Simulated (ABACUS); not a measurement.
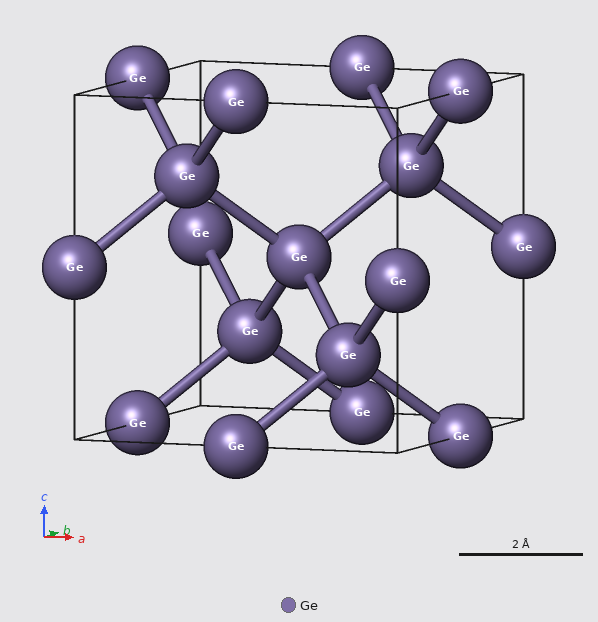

**Figure 1.** The structure as given in the input (ball-and-stick view of the cell 4 times as large as that of the calculation, set on its symmetry axes, seen slightly off an axis).

Ge: band-structure run

Ge (Fd-3m, 2 atoms in the cell), computed with Kohn-Sham DFT of a periodic cell, BLYP, SG15 ONCV 1.2 PBE, no spin polarisation (ABACUS 3.10.1).

The structure derives from an entry of the Crystallography Open Database. It belongs to a series of runs on one base structure; here: bands on the converged density.

The program's output:
```
ABACUS v3.10.1

               Atomic-orbital Based Ab-initio Computation at UStc

 ------------------------------------------------------------------------------------

 READING GENERAL INFORMATION
                           global_out_dir = OUT.Ge/
                           global_in_card = INPUT
                               pseudo_dir = ./
                              orbital_dir = ./
                                    DSIZE = 4
                                    GSIZE = 1

 READING UNITCELL INFORMATION
                                    ntype = 1
                  lattice constant (Bohr) = 7.56019
              lattice constant (Angstrom) = 4.00068

 READING ATOM TYPE 1
                               atom label = Ge
                      L=0, number of zeta = 2
                      L=1, number of zeta = 2
                      L=2, number of zeta = 2
             number of atom for this type = 2

                        TOTAL ATOM NUMBER = 2
CARTESIAN COORDINATES ( UNIT =       7.560194971200 Bohr ).
    atom                   x                   y                   z     mag                  vx                  vy                  vz
tauc_Ge1            1.0606601718        1.0606601718        1.0606601718  0.0000        0.0000000000        0.0000000000        0.0000000000
tauc_Ge2            0.7071067812        0.7071067812        0.7071067812  0.0000        0.0000000000        0.0000000000        0.0000000000

                          Volume (Bohr^3) = 305.551
                             Volume (A^3) = 45.278

 Lattice vectors: (Cartesian coordinate: in unit of a_0)
                   +0           +0.707107           +0.707107
            +0.707107                  +0           +0.707107
            +0.707107           +0.707107                  +0
 Reciprocal vectors: (Cartesian coordinate: in unit of 2 pi/a_0)
            -0.707107           +0.707107           +0.707107
            +0.707107           -0.707107           +0.707107
            +0.707107           +0.707107           -0.707107
 The esolver type has been set to : ksdft_lcao

                PAO radial cut off (Bohr) = 10

 Read in pseudopotential file is Ge_ONCV_PBE-1.2.upf
                     pseudopotential type = NC
          exchange-correlation functional = PBE
                 nonlocal core correction = 0
                        valence electrons = 14
                                     lmax = 2
                           number of zeta = 0
                     number of projectors = 6
                           L of projector = 0
                           L of projector = 0
                           L of projector = 1
                           L of projector = 1
                           L of projector = 2
                           L of projector = 2
 XC functional updated to : GGA_X_B88+GGA_C_LYP
          exchange-correlation functional = GGA_X_B88+GGA_C_LYP
     initial pseudo atomic orbital number = 0

 SETUP THE ELECTRONS NUMBER
            electron number of element Ge = 14
      total electron number of element Ge = 28
            AUTOSET number of electrons:  = 28
                           occupied bands = 14
                                   NLOCAL = 36
                                   NBANDS = 24
                                   NBANDS = 24
                                   NLOCAL = 36

%%%%%%%%%%%%%%%%%%%%%%%%%%%%%%%%%%%%%%%%%%%%%%%%%%%%%%%%%%%%%%%%%%%%%%%%%%%%%%%%%%%%%%%%%%%%%%%%%%%%%%%%%%
 Warning: the number of valence electrons in pseudopotential > 4 for Ge: [Ar] 3d10 4s2 4p2
 Pseudopotentials with additional electrons can yield (more) accurate outcomes, but may be less efficient.
 If you're confident that your chosen pseudopotential is appropriate, you can safely ignore this warning.
%%%%%%%%%%%%%%%%%%%%%%%%%%%%%%%%%%%%%%%%%%%%%%%%%%%%%%%%%%%%%%%%%%%%%%%%%%%%%%%%%%%%%%%%%%%%%%%%%%%%%%%%%%

 SETUP THE PLANE WAVE BASIS
 energy cutoff for charge/potential (unit:Ry) = 400
            fft grid for charge/potential = [ 50, 50, 50 ]
                        fft grid division = [ 5, 5, 5 ]
        big fft grid for charge/potential = [ 10, 10, 10 ]
                                     nbxx = 300
                                     nrxx = 37500

 SETUP PLANE WAVES FOR CHARGE/POTENTIAL
                    number of plane waves = 41151
                         number of sticks = 1573

 PARALLEL PW FOR CHARGE/POTENTIAL
     PROC   COLUMNS(POT)             PW
        1            394          10289
        2            393          10287
        3            393          10288
        4            393          10287
 --------------- sum -------------------
        4           1573          41151
                            number of |g| = 388
                                  max |g| = 578
                                  min |g| = 0

----------- Double Check Mixing Parameters Begin ------------
mixing_type: broyden
mixing_beta: 0.7
mixing_gg0: 1
mixing_gg0_min: 0.1
mixing_ndim: 8
----------- Double Check Mixing Parameters End ------------

 SETUP K-POINTS
                                    nspin = 1
                                   nkstot = 102
K-POINTS DIRECT COORDINATES
 KPOINTS    DIRECT_X    DIRECT_Y    DIRECT_Z  WEIGHT
       1  0.00000000  0.00000000  0.00000000  1.0000
       2  0.05000000  0.00000000  0.05000000  1.0000
       3  0.10000000  0.00000000  0.10000000  1.0000
       4  0.15000000  0.00000000  0.15000000  1.0000
       5  0.20000000  0.00000000  0.20000000  1.0000
       6  0.25000000  0.00000000  0.25000000  1.0000
       7  0.30000000  0.00000000  0.30000000  1.0000
       8  0.35000000  0.00000000  0.35000000  1.0000
       9  0.40000000  0.00000000  0.40000000  1.0000
      10  0.45000000  0.00000000  0.45000000  1.0000
      11  0.50000000  0.00000000  0.50000000  1.0000
      12  0.50000000  0.02500000  0.52500000  1.0000
      13  0.50000000  0.05000000  0.55000000  1.0000
      14  0.50000000  0.07500000  0.57500000  1.0000
      15  0.50000000  0.10000000  0.60000000  1.0000
      16  0.50000000  0.12500000  0.62500000  1.0000
      17  0.50000000  0.15000000  0.65000000  1.0000
      18  0.50000000  0.17500000  0.67500000  1.0000
      19  0.50000000  0.20000000  0.70000000  1.0000
      20  0.50000000  0.22500000  0.72500000  1.0000
      21  0.50000000  0.25000000  0.75000000  1.0000
      22  0.48750000  0.26250000  0.75000000  1.0000
      23  0.47500000  0.27500000  0.75000000  1.0000
      24  0.46250000  0.28750000  0.75000000  1.0000
      25  0.45000000  0.30000000  0.75000000  1.0000
      26  0.43750000  0.31250000  0.75000000  1.0000
      27  0.42500000  0.32500000  0.75000000  1.0000
      28  0.41250000  0.33750000  0.75000000  1.0000
      29  0.40000000  0.35000000  0.75000000  1.0000
      30  0.38750000  0.36250000  0.75000000  1.0000
[... 72 further k points ...]

           k-point number in this process = 102
       minimum distributed K point number = 102

[... K-POINTS CARTESIAN COORDINATES: 102 rows ...]

[... K-POINTS DIRECT COORDINATES: 102 rows ...]

 SETUP PLANE WAVES FOR WAVE FUNCTIONS
     energy cutoff for wavefunc (unit:Ry) = 100
              fft grid for wave functions = [ 50, 50, 50 ]
                    number of plane waves = 6231
                         number of sticks = 439

 PARALLEL PW FOR WAVE FUNCTIONS
     PROC   COLUMNS(POT)             PW
        1            110           1558
        2            110           1558
        3            109           1557
        4            110           1558
 --------------- sum -------------------
        4            439           6231

 SET NONLOCAL PSEUDOPOTENTIAL PROJECTORS
 max number of nonlocal projetors among all species is 6

 -------------------------------------------
 NONSELF-CONSISTENT
 -------------------------------------------

 SETUP SEARCHING RADIUS FOR PROGRAM TO SEARCH ADJACENT ATOMS
                  longest orb rcut (Bohr) = 7
   longest nonlocal projector rcut (Bohr) = 2.72
                     search radius (Bohr) = 19.4
              searching radius is (Bohr)) = 19.4
         searching radius unit is (Bohr)) = 7.56
                         PeriodicBoundary = 1
                        Radius(unit:lat0) = 2.57
                                   glayer = [ 5, 5, 5 ]
                             glayer_minus = [ 4, 4, 4 ]

Find the coordinate range of the input atom(unit:lat0).
                                  min_tau = [ -4.95, -4.95, -4.95 ]
                                  max_tau = [ 6.72, 6.72, 6.72 ]
                                BoxNumber = [ 9, 9, 9 ]

 SETUP EXTENDED REAL SPACE GRID FOR GRID INTEGRATION
                          real space grid = [ 50, 50, 50 ]
                 big cell numbers in grid = [ 10, 10, 10 ]
             meshcell numbers in big cell = [ 5, 5, 5 ]
                        extended fft grid = [ 12, 12, 12 ]
                dimension of extened grid = [ 35, 35, 35 ]
                            UnitCellTotal = 125
              Atom number in sub-FFT-grid = 2
    Local orbitals number in sub-FFT-grid = 36
                                ParaV.nnr = 23814
                                 init_chg = file
 try to read charge from file
 Read in the charge density: OUT.Ge//Ge-CHARGE-DENSITY.restart

 LCAO ALGORITHM --------------- ION=   1  ELEC=   1--------------------------------
[... levels at 102 k points of this process ...]

 Density error is 0.00000000000
----------------------------------------------------------
     Energy           Rydberg                 eV
----------------------------------------------------------
 E_KohnSham     -282.8947962438      -3848.9811634648
 E_KS(sigma->0) -282.8945832835      -3848.9782659916
 E_Harris       -282.8947962438      -3848.9811634648
 E_band         -16.1833617529       -220.1859326345
 E_one_elec     -130.1841902680      -1771.2467771613
 E_Hartree      79.5187642260        1081.9082913918
 E_xc           -34.7281860851       -472.5012119613
 E_Ewald        -197.5007581961      -2687.1356707876
 E_entropy(-TS) -0.0004259205        -0.0057949463
 E_descf        0.0000000000         0.0000000000
 E_exx          0.0000000000         0.0000000000
 E_Fermi        0.8455322049         11.5040558292
----------------------------------------------------------

 charge density convergence is achieved
 final etot is -3848.9811635 eV
 EFERMI = 11.504055829 eV

 STATE ENERGY(eV) AND OCCUPATIONS    NSPIN == 1
 1/102 kpoint (Cartesian) = 0.0000 0.0000 0.0000 (1274 pws)
       1       -13.4689      0.0196078
       2       -13.4689      0.0196078
       3       -13.4689      0.0196078
       4       -13.4143      0.0196078
       5       -13.4143      0.0196078
       6       -13.2191      0.0196078
       7       -13.2191      0.0196078
       8       -13.2191      0.0196078
       9       -13.1897      0.0196078
      10       -13.1897      0.0196078
      11       -1.29680      0.0196078
      12        11.4336      0.0157595
      13        11.4435      0.0151060
      14        11.4435      0.0151060
      15        11.4435      0.0151060
      16        14.0380    1.91626e-24
      17        14.0380    1.91626e-24
      18        14.0380    1.91626e-24
      19        19.8225    1.09564e-74
      20        21.0546    2.17289e-85
      21        21.0546    2.17289e-85
      22        23.4082        0.00000
      23        23.4082        0.00000
      24        23.4082        0.00000

 2/102 kpoint (Cartesian) = 0.0000 0.070711 0.0000 (1276 pws)
       1       -13.4699      0.0196078
       2       -13.4698      0.0196078
       3       -13.4698      0.0196078
       4       -13.4129      0.0196078
       5       -13.4107      0.0196078
       6       -13.2253      0.0196078
       7       -13.2176      0.0196078
       8       -13.2176      0.0196078
       9       -13.1910      0.0196078
      10       -13.1866      0.0196078
      11       -1.25677      0.0196078
      12        10.4583      0.0196078
      13        11.2552      0.0194736
      14        11.2552      0.0194736
      15        12.4041    2.98252e-10
      16        13.9339    1.53886e-23
      17        14.2807    1.49436e-26
      18        14.2807    1.49436e-26
      19        20.0035    2.93468e-76
      20        20.5839    2.66877e-81
      21        21.0988    8.97678e-86
      22        23.5576        0.00000
      23        23.5576        0.00000
      24        24.0753        0.00000

 3/102 kpoint (Cartesian) = 0.0000 0.14142 0.0000 (1277 pws)
       1       -13.4725      0.0196078
       2       -13.4725      0.0196078
       3       -13.4718      0.0196078
       4       -13.4086      0.0196078
       5       -13.4009      0.0196078
       6       -13.2396      0.0196078
       7       -13.2134      0.0196078
       8       -13.2134      0.0196078
       9       -13.1949      0.0196078
      10       -13.1817      0.0196078
      11       -1.13685      0.0196078
      12        9.48252      0.0196078
      13        10.8286      0.0196078
      14        10.8286      0.0196078
      15        13.3132    3.78544e-18
      16        13.6642    3.38621e-21
      17        14.8690    1.16201e-31
      18        14.8690    1.16201e-31
      19        19.8367    8.23404e-75
      20        20.5035    1.33222e-80
      21        21.2317    6.29504e-87
      22        24.0229        0.00000
      23        24.0229        0.00000
      24        25.4535        0.00000

 4/102 kpoint (Cartesian) = 0.0000 0.21213 0.0000 (1279 pws)
       1       -13.4766      0.0196078
       2       -13.4766      0.0196078
       3       -13.4728      0.0196078
       4       -13.4015      0.0196078
       5       -13.3869      0.0196078
       6       -13.2577      0.0196078
       7       -13.2069      0.0196078
       8       -13.2069      0.0196078
       9       -13.2013      0.0196078
      10       -13.1790      0.0196078
      11      -0.937561      0.0196078
      12        8.52116      0.0196078
      13        10.3375      0.0196078
      14        10.3375      0.0196078
      15        13.3162    3.56901e-18
      16        14.0797    8.33702e-25
      17        15.6249    3.15433e-38
      18        15.6249    3.15433e-38
      19        19.2752    6.21584e-70
      20        21.2336    6.05691e-87
      21        21.4541    7.36870e-89
      22        24.8227        0.00000
      23        24.8227        0.00000
      24        27.0527        0.00000

 5/102 kpoint (Cartesian) = 0.0000 0.28284 0.0000 (1282 pws)
       1       -13.4815      0.0196078
       2       -13.4815      0.0196078
       3       -13.4719      0.0196078
       4       -13.3919      0.0196078
       5       -13.3699      0.0196078
       6       -13.2782      0.0196078
       7       -13.2101      0.0196078
       8       -13.1990      0.0196078
       9       -13.1990      0.0196078
      10       -13.1794      0.0196078
      11      -0.659792      0.0196078
      12        7.58016      0.0196078
      13        9.86109      0.0196078
      14        9.86109      0.0196078
      15        12.9654    3.97907e-15
      16        14.5515    6.64712e-29
      17        16.4634    1.64617e-45
      18        16.4634    1.64617e-45
      19        19.0288    8.57954e-68
      20        21.7675        0.00000
      21        22.1110        0.00000
      22        25.8392        0.00000
      23        25.8392        0.00000
      24        28.5627        0.00000

 6/102 kpoint (Cartesian) = 0.0000 0.35355 0.0000 (1279 pws)
       1       -13.4868      0.0196078
       2       -13.4868      0.0196078
       3       -13.4684      0.0196078
       4       -13.3801      0.0196078
       5       -13.3509      0.0196078
       6       -13.3001      0.0196078
       7       -13.2211      0.0196078
       8       -13.1905      0.0196078
       9       -13.1905      0.0196078
      10       -13.1832      0.0196078
      11      -0.304873      0.0196078
      12        6.66249      0.0196078
      13        9.43231      0.0196078
      14        9.43231      0.0196078
      15        12.6606    1.76520e-12
      16        14.5794    3.80230e-29
      17        17.3439    3.69884e-53
      18        17.3439    3.69884e-53
      19        19.2132    2.14453e-69
      20        22.1740        0.00000
      21        23.0611        0.00000
      22        26.7484        0.00000
      23        26.7484        0.00000
      24        29.8811        0.00000

[... levels at 96 further k points ...]

 --------------------------------------------
 !FINAL_ETOT_IS -3848.981163464765 eV
 --------------------------------------------

 Output bands in file: OUT.Ge/BANDS_1.dat
```

Standard output:
```
ABACUS v3.10.1

               Atomic-orbital Based Ab-initio Computation at UStc

 dft_functional readin is: GGA_X_B88+GGA_C_LYP
 dft_functional in pseudopot file is: PBE
 Please make sure this is what you need

%%%%%%%%%%%%%%%%%%%%%%%%%%%%%%%%%%%%%%%%%%%%%%%%%%%%%%%%%%%%%%%%%%%%%%%%%%%%%%%%%%%%%%%%%%%%%%%%%%%%%%%%%
 Warning: the number of valence electrons in pseudopotential > 4 for Ge: [Ar] 3d10 4s2 4p2
 Pseudopotentials with additional electrons can yield (more) accurate outcomes, but may be less efficient.
 If you're confident that your chosen pseudopotential is appropriate, you can safely ignore this warning.
%%%%%%%%%%%%%%%%%%%%%%%%%%%%%%%%%%%%%%%%%%%%%%%%%%%%%%%%%%%%%%%%%%%%%%%%%%%%%%%%%%%%%%%%%%%%%%%%%%%%%%%%%

 UNIFORM GRID DIM        : 50 * 50 * 50
 UNIFORM GRID DIM(BIG)   : 10 * 10 * 10
func,idGGA_X_B88 106
func,idGGA_C_LYP 131
 ---------------------------------------------------------
 ---------------------------------------------------------
 SPIN    KPOINTS         PROCESSORS  THREADS     NBASE
 1       102             4           4           36
 ---------------------------------------------------------
 Use Systematically Improvable Atomic bases
 ---------------------------------------------------------
 ELEMENT ORBITALS        NBASE       NATOM       XC
 Ge      2s2p2d-7au      18          2
 ---------------------------------------------------------
 Initial plane wave basis and FFT box
 ---------------------------------------------------------
 -------------------------------------------
 NONSELF-CONSISTENT :
 -------------------------------------------
 START CHARGE      : file
 ITER       ETOT/eV          EDIFF/eV         DRHO     TIME/s
 GE1     -3.84898116e+03   0.00000000e+00   0.0000e+00   0.29
```

The run was set up as follows.

Input:
```
INPUT_PARAMETERS
suffix              Ge
calculation         nscf
basis_type          lcao
pseudo_dir          ./
orbital_dir         ./
symmetry            -1
dft_functional      GGA_X_B88+GGA_C_LYP
ecutwfc             100.0
pseudo_rcut         10
nspin               1
nbands              24
ks_solver           genelpa
smearing_method     fd
smearing_sigma      0.00367493
scf_thr             1e-07
scf_nmax            100
mixing_type         broyden
mixing_beta         0.7
init_chg            file
out_band            1
```

File STRU:
```
ATOMIC_SPECIES
Ge 72.6300 Ge_ONCV_PBE-1.2.upf

NUMERICAL_ORBITAL
Ge_confined-atom_7au_2s2p2d.orb

LATTICE_CONSTANT
7.5601949712

LATTICE_VECTORS
0.0000000000 0.7071067812 0.7071067812
0.7071067812 0.0000000000 0.7071067812
0.7071067812 0.7071067812 0.0000000000

ATOMIC_POSITIONS
Cartesian

Ge
0.0
2
1.0606601718 1.0606601718 1.0606601718 1 1 1
0.7071067812 0.7071067812 0.7071067812 1 1 1
```

File KPT:
```
K_POINTS
12
Line
0.00000000 0.00000000 0.00000000 10 // G
0.50000000 0.00000000 0.50000000 10 // X
0.50000000 0.25000000 0.75000000 10 // W
0.37500000 0.37500000 0.75000000 10 // K
0.00000000 0.00000000 0.00000000 10 // G
0.50000000 0.50000000 0.50000000 10 // L
0.62500000 0.25000000 0.62500000 10 // U
0.50000000 0.25000000 0.75000000 10 // W
0.50000000 0.50000000 0.50000000 10 // L
0.37500000 0.37500000 0.75000000 1 // K
0.62500000 0.25000000 0.62500000 10 // U
0.50000000 0.00000000 0.50000000 1 // X
```

Command:
```bash
OMP_NUM_THREADS=1 mpirun -np 4 abacus > log
```

Key numbers:

```tsv
quantity	value
outcome	converged
space group (tolerance 0.01 Å)	Fd-3m (227)
electrons treated	28
Fermi energy of the self-consistent step	11.490 eV
hardware	4 threads of Intel Xeon (Sapphire Rapids), 16 GiB of memory available, shared host
wall time	0.62 s (CPU time 2.2 s)
peak memory	0.4 GiB
```

Points of doubt noted for this run: home made orbitals.
